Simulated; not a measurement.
AgI: field-gradient calculation

System: AgI (P6₃mc, 4 atoms in the cell).
Method: DFT, PBE, plane waves, PAW, no spin polarisation.

Figures and captions count atoms from 1; the log counts them from 0 in places.

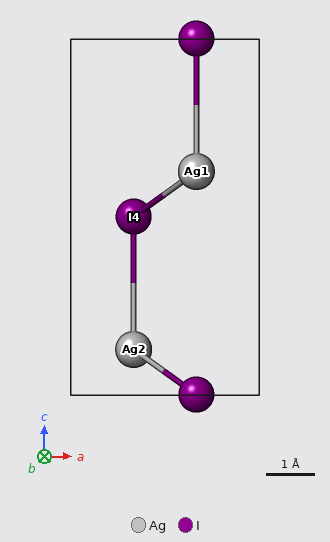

*The input geometry (ball-and-stick view of the cell of the calculation, along the b axis; atoms are numbered from 1 in the order of the input).*

Near neighbours in the crystal (not all of them lie inside the picture): Ag has 4 I at 2.81 to 2.82 Å; I has 4 Ag at 2.81 to 2.82 Å.

The input
```yaml
crystal:
  lattice:
    - [4.59, 0.0, 0.0]
    - [-2.295, 3.9750566034, 0.0]
    - [0.0, 0.0, 7.52]
  atoms:
    - { symbol: Ag, position: [0.6666666667, 0.3333333333, 0.6282963144] }
    - { symbol: Ag, position: [0.3333333333, 0.6666666667, 0.1282963144] }
    - { symbol: I, position: [0.6666666667, 0.3333333333, 0.0017036856] }
    - { symbol: I, position: [0.3333333333, 0.6666666667, 0.5017036856] }
kpoints:
  mp_grid: { grid: [7, 7, 4] }
scf:
  occupations: { method: fermi_dirac, width: 0.02 }
  eigensolver: { kind: davidson }
hamiltonian:
  xc: pbe
  pseudopotentials: { kind: paw }
output:
  forces: true
  stress: true
  populations: true
  efg: { quadrupole_moments_barn: { I: -0.68822 }, contact_densities: true }
```

Machine: 1 thread of AMD EPYC (Zen 4), 10 GiB of memory available, shared host.

Run as:
```bash
dft run input.yaml --threads 1 --pin off --max-ram 3072MiB --backend cpu --events-out ev --progress --plain --runs-dir out
```

Output
```
Ag, I: output.efg is read without spin–orbit coupling, which moves field gradients at and beside such atoms by some per cent and up to a factor of two; PAW files take it under magnetization.noncollinear and magnetization.spin_orbit
Engine: dft, x86_64-unknown-linux-gnu
Pseudopotentials: kind: paw
Pseudopotential: Ag, paw, valence charge 19, recommended cutoff 420 eV (normal), Ag.paw
Pseudopotential: I, paw, valence charge 17, recommended cutoff 420 eV (normal), I.paw
Functional definition: PBE
  parameter kappa = 0.804
  parameter beta = 0.06672455060314922
  exchange = pbe_x(kappa = kappa, mu = beta*pi^2/3)
  correlation = pbe_c(beta = beta)
Crystal: 4 atoms, lattice volume = 137.206 Å³
Basis set: ecut = 420 eV, 2731 PW (Γ), exchange–correlation on 64×64×108 points (8 copies of the dense FFT grid, shifted against one another)
Bands: 44, of which v1, the nominal top of the filled ones, is band 36 counted from 1 (35 counted from 0)
Symmetry: 12 space group operations
Space group: P63mc (ITA 186), of the structure as read, at distance tolerance 5.2e-5 Å
k-points: 24 of 196 (time reversal used)
Non-local potential: Ag, projectors of the file, l = 0: 3, l = 1: 2, l = 2: 2, l = 3: 1
Non-local potential: I, projectors of the file, l = 0: 2, l = 1: 2, l = 2: 2, l = 3: 2
PAW form: soft (Blöchl's): semilocal exchange-correlation on the pseudo side does not see the compensation charge
PAW one-centre angular grid: Ag, 590 points (default); XC on 64 Gauss nodes
PAW one-centre angular grid: I, 590 points (default); XC on 64 Gauss nodes
Initial density: superposition of atomic densities (neutral atoms: chi_scale 0, normalization atom), corrected by the library's trained network
Initial wavefunctions: pseudopotential atomic-orbital guess
Functional: x = pbe(κ = 0.804, μ = 0.2195149727645171), c = pbe(β = 0.06672455060314922)
SCF iter   1: F=—  HF=-30207.965462 eV  |F-HF|=—  |Δ(HF+E_count)|=         —  Δρ=9.38e-4  dr2=2.35e-3  ethr=1.77e-3  ⟨swp⟩=8.8  Hψ=4560  notcnv=0
preconditioner: auto → Resta (q_TF=auto, 2.450 Å⁻¹)  ε∞=4.9  [insulator: Δε(μ)=1.364 eV  Ē_g=9.638 eV  σ=0.020 eV  W_gap=1.00  n_scr=34 (ndim 8)  ℏωp=19.0 eV  f_vac=0.220  D(μ)=0.00/eV (n_scr^D=0)  ε∞_Penn≈4.9]
SCF iter   2: F=—  HF=-30207.965939 eV  |F-HF|=—  |Δ(HF+E_count)|=   4.77e-4  Δρ=5.34e-4  dr2=7.05e-4  ethr=3.26e-6  ⟨swp⟩=5.8  Hψ=3254  notcnv=0  defer=15
iter 3 solved again at ethr=5.27e-8 eV; its pass at ethr=9.80e-7 eV (dr2=3.80e-5 eV) is discarded
SCF iter   3: F=—  HF=-30207.966033 eV  |F-HF|=—  |Δ(HF+E_count)|=   9.42e-5  Δρ=1.52e-4  dr2=3.63e-5  ethr=5.27e-8  ⟨swp⟩=2.4  Hψ=4374  notcnv=0
SCF iter   4: F=—  HF=-30207.966070 eV  |F-HF|=—  |Δ(HF+E_count)|=   3.72e-5  Δρ=6.39e-5  dr2=9.46e-6  ethr=5.04e-8  ⟨swp⟩=3.0  Hψ=2304  notcnv=0
SCF iter   5: F=—  HF=-30207.966083 eV  |F-HF|=—  |Δ(HF+E_count)|=   1.27e-5  Δρ=2.52e-5  dr2=1.10e-6  ethr=1.31e-8  ⟨swp⟩=3.0  Hψ=2352  notcnv=0
SCF iter   6: F=—  HF=-30207.966085 eV  |F-HF|=—  |Δ(HF+E_count)|=   1.77e-6  Δρ=8.16e-6  dr2=1.14e-7  ethr=1.53e-9  ⟨swp⟩=3.0  Hψ=2516  notcnv=0
SCF iter   7: F=-30207.966085 eV  HF=-30207.966085 eV  |F-HF|=1.89e-8  |Δ(HF+E_count)|=   2.85e-7  Δρ=2.19e-6  dr2=7.72e-9  ethr=1.58e-10  ⟨swp⟩=3.0  Hψ=2353  notcnv=0
SCF 1 converged in 7 iterations: F = -30207.966085 eV  dr2 = 7.72e-9
  Residual-converged pass: ⟨swp⟩=3.0  Hψ=2043  notcnv=0  max |occ|·‖R‖ = 6.6e-6 eV (tolerance 6.7e-6 eV)  dr2=8.44e-9  dr2_onsite=1.29e-9  max |Δocc| = 4.9e-20
  greatest PAW one-centre occupation: 1.000 electrons in one spin orbital (limit 2), on the Ag atom at site 1 (counted from 0), in its partial waves of l = 0
```

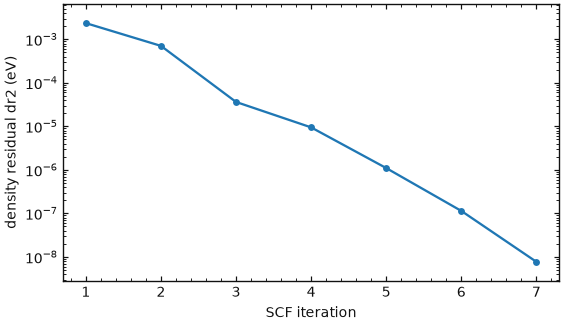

*Convergence of the self-consistent field: density residual dr2 against the SCF iteration.*

The residual falls at every step.

```
SCF converged after 7 iterations
Free energy (F): -30207.966085 eV
Harris-Foulkes:  -30207.966085 eV  (|F-HF|=1.89e-8)
Internal energy: -30207.966085 eV  (E = F + TS)
E sigma→0 (E₀):  -30207.966085 eV
Fermi energy:    7.473314 eV
--- Per-component energies (eV) ---
  E_band       = -1560.783690
  E_kinetic    = 1434.178281
  E_local      = -11048.854527  (includes V_loc(G=0)·N_el)
  E_nonlocal   = -16.156718
  E_hartree    = 5229.129942
  E_xc         = -623.281588
  E_vxc        = -723.467334  (∫ρ·V_xc dr)
  E_paw        = -17442.106462  (= ΣΔE_a)
  E_vpaw       = -1664.747217  (= ΣTr[D̂ρ^β])
  E_aug_tail   = 0.000595  (compensation charges beyond the density's cutoff)
  E_ewald      = -7740.875610
  E_smearing   = -0.000000  (= −TS)
  E_closure    = 0.000000  (closes the sum)
  Σ components = -30207.966085   (vs F -30207.966085, Δ=0.00e0)
--- Forces (eV/Å), atoms counted from 1 ---
  atom   1  Ag     0.00000000     0.00000000    -0.01382458
  atom   2  Ag     0.00000000    -0.00000000    -0.01382458
  atom   3  I     -0.00000000     0.00000000     0.01380578
  atom   4  I      0.00000000    -0.00000000     0.01380578
  max |Σ_I F_I| component: 3.76e-5 eV/Å
--- Stress (GPa, compression-positive) ---
        1.774607      -0.000000      -0.000000
       -0.000000       1.774607       0.000000
       -0.000000       0.000000       1.896434
  P = ⅓ Tr σ = 1.8152 GPa (18.152 kbar)
--- PAW observables at the nuclei: V_zz in 10²¹ V/m², potentials from the cell's mean, atoms counted from 1 ---
  atom   1  Ag V_zz =    -0.165975   η = 0.0000   by run symmetry: allowed
            electrostatic potential = -7473.856989 V   contact ρ = 948376.287415 e/Å³
  atom   2  Ag V_zz =    -0.165975   η = 0.0000   by run symmetry: allowed
            electrostatic potential = -7473.856989 V   contact ρ = 948376.287415 e/Å³
  atom   3  I  V_zz =    +0.950997   η = 0.0000   by run symmetry: allowed   C_q = -15.8256 MHz
            electrostatic potential = -8887.473948 V   contact ρ = 1603924.803092 e/Å³
  atom   4  I  V_zz =    +0.950997   η = 0.0000   by run symmetry: allowed   C_q = -15.8256 MHz
            electrostatic potential = -8887.473948 V   contact ρ = 1603924.803092 e/Å³
--- Band table (eV; the first three rows and the last of 24) ---
  k-point 0: bands = ["-83.7664", "-83.7664", "-47.2846", "-47.2845", "-47.2828", "-47.2828", "-47.2828", "-47.2828", "-38.0338", "-38.0335", "-38.0314", "-38.0314", "-38.0314", "-38.0314", "-38.0281", "-38.0281", "-38.0280", "-38.0280", "-6.0199", "-5.7282", "2.5776", "2.6007", "2.6007", "2.6394", "2.7469", "2.7469", "3.6760", "3.6760", "3.7680", "3.7680", "3.8615", "6.0613", "6.0613", "6.7205", "6.7819", "6.7819", "8.1502", "9.4384", "12.5575", "12.5575", "12.6921", "13.4704", "13.4704", "14.1316"]
  k-point 1: bands = ["-83.7664", "-83.7664", "-47.2846", "-47.2845", "-47.2828", "-47.2828", "-47.2828", "-47.2828", "-38.0337", "-38.0335", "-38.0314", "-38.0314", "-38.0314", "-38.0314", "-38.0281", "-38.0281", "-38.0280", "-38.0280", "-5.9789", "-5.7727", "2.5417", "2.5513", "2.6172", "2.6172", "2.7198", "2.7198", "3.6932", "3.6932", "3.7591", "3.7591", "4.2460", "6.0667", "6.1614", "6.1614", "6.6702", "6.6702", "8.8113", "9.4866", "12.3408", "12.6264", "12.6264", "13.2466", "13.2466", "13.4504"]
  k-point 2: bands = ["-83.7664", "-83.7664", "-47.2845", "-47.2845", "-47.2828", "-47.2828", "-47.2828", "-47.2828", "-38.0336", "-38.0336", "-38.0314", "-38.0314", "-38.0314", "-38.0314", "-38.0280", "-38.0280", "-38.0280", "-38.0280", "-5.8775", "-5.8775", "2.4972", "2.4972", "2.6633", "2.6633", "2.6633", "2.6633", "3.7302", "3.7302", "3.7302", "3.7302", "5.0887", "5.0887", "6.4101", "6.4101", "6.4101", "6.4101", "9.4500", "9.4500", "12.4292", "12.4292", "12.8685", "12.8685", "12.8685", "12.8685"]
  k-point 23: bands = ["-83.7664", "-83.7664", "-47.2845", "-47.2845", "-47.2828", "-47.2828", "-47.2828", "-47.2828", "-38.0336", "-38.0336", "-38.0316", "-38.0316", "-38.0314", "-38.0314", "-38.0280", "-38.0280", "-38.0280", "-38.0280", "-5.6627", "-5.6627", "2.5363", "2.5363", "2.7697", "2.7697", "2.9888", "2.9888", "3.6907", "3.6907", "3.8847", "3.8847", "4.0748", "4.0748", "4.9543", "4.9543", "5.6418", "5.6418", "10.6745", "10.6745", "12.3435", "12.3435", "12.8235", "12.8235", "14.4157", "14.4157"]
--- Löwdin populations: 4 sites ---
  site symbol       q [e]
     0     Ag     18.5311
     1     Ag     18.5311
     2      I     17.3345
     3      I     17.3345
  spilling = 0.003736 (of n_electrons = 72.000000)
```

File populations.tsv
```
# site	symbol	l	j	q
# orbitals = lowdin
# n_electrons = 72.000000
# spilling = 0.003736
0	Ag	0_4S	-	1.997083
0	Ag	0_5S	-	0.584793
0	Ag	1_4P	-	5.999368
0	Ag	2_4D	-	9.949819
1	Ag	0_4S	-	1.997083
1	Ag	0_5S	-	0.584793
1	Ag	1_4P	-	5.999368
1	Ag	2_4D	-	9.949819
2	I	0_5S	-	1.918035
2	I	1_5P	-	5.416889
2	I	2_4D	-	9.999531
3	I	0_5S	-	1.918035
3	I	1_5P	-	5.416889
3	I	2_4D	-	9.999531
```

Key numbers

```json
{"quantity": "outcome", "value": "converged"}
{"quantity": "space group (tolerance 0.01 Å)", "value": "P6₃mc (186)"}
{"quantity": "electrons treated", "value": "72"}
{"quantity": "free energy", "value": "−30207.9661 eV"}
{"quantity": "Fermi energy", "value": "7.473 eV"}
{"quantity": "gap on the k-point mesh", "value": "1.37 eV"}
{"quantity": "pressure", "value": "1.82 GPa"}
{"quantity": "field gradient V_zz (10²¹ V/m²)", "value": "Ag −0.17, Ag −0.17, I 0.95, I 0.95"}
{"quantity": "largest force (length of the vector)", "value": "0.014 eV/Å"}
{"quantity": "wall time", "value": "13 s"}
{"quantity": "peak memory", "value": "0.52 GiB"}
```

Remarks

Settings chosen away from the usual ones: scf.eigensolver.kind = "davidson". Warnings of the run: the field gradients leave out spin–orbit coupling.
